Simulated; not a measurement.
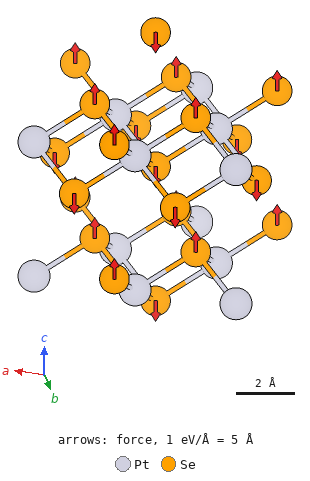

Starting geometry of crystalline PtSe2 (set up in P-3m1) with the computed forces as red arrows. A ball-and-stick model of the atoms within 5.8 Å of the atom that moves most (axes of the cell of the calculation), seen from a free direction.

Method: DFT LDA, scalar-relativistic, plane waves, PAW.

The input:
```yaml
crystal:
  lattice:
    - [3.7240006046, 0.0, 0.0]
    - [-1.8620003023, 3.2250791273, 0.0]
    - [0.0, 0.0, 5.062]
  atoms:
    - { symbol: Pt, position: [0.0, 0.0, 0.0] }
    - { symbol: Se, position: [0.3333333333, 0.6666666667, 0.25] }
    - { symbol: Se, position: [0.6666666667, 0.3333333333, 0.75] }
basis:
  ecutwfc: 420
kpoints:
  mp_grid: { grid: [12, 12, 8] }
hamiltonian:
  xc: lda
scf:
  occupations: { method: gaussian, width: 0.1 }
output:
  forces: true
  stress: true
  eigenvalues: true
  write_density: true
  write_potential: true
  elf: true
  volumetric_format: npy
relax:
  adjacent_minimum: "off"
  f_tol: 0.005
  max_steps: 80
  cell: { stress_tol: 0.05 }
```

Launched with:
```bash
dft run input.yaml --threads 1 --pin off --max-ram 3072MiB --backend cpu --events-out ev --progress --plain --runs-dir out
```

Q: Is this structure relaxed? If not, where do the atoms go?

A: It isn't relaxed: the largest force vector, on Se atoms, is 0.16 eV/Å. The atoms end up moving mostly along the starting forces (cosine between the two patterns 1.00). Over 5 accepted moves (7 points after the start) the energy falls by 31.1 meV per cell of the calculation. The largest force component goes from 0.16 to 0.00017 eV/Å. The pressure goes from −0.47 to 0.00 GPa. The line search rejected the trial step at point 3 of the run, counted from 0. The SCF was repeated once at an unchanged geometry on a basis and grid sized afresh for the cell, which shifted the energy by 0.7 meV per cell of the calculation at most. The largest moves relative to the cell, 0.069 Å, are those of Se2 and Se3. Se3 goes along −c. Pt stays in place. The volume changes by −5.0 %, with a = b 3.724 → 3.741 Å (+0.5 %), c 5.062 → 4.764 Å (−5.9 %). Near-neighbour distances that change, for instance: Pt1–Se2 2.495 → 2.501 Å. The space group stays P-3m1 (No. 164).

Timing: a run of the LDA cell relaxation behind this (3 atoms in its input) took 1.8 min of wall time on one thread of Intel Xeon Platinum 8259CL (Skylake/Cascade Lake), with a peak memory of 0.53 GiB. The host was shared with other jobs. The program was a development build.
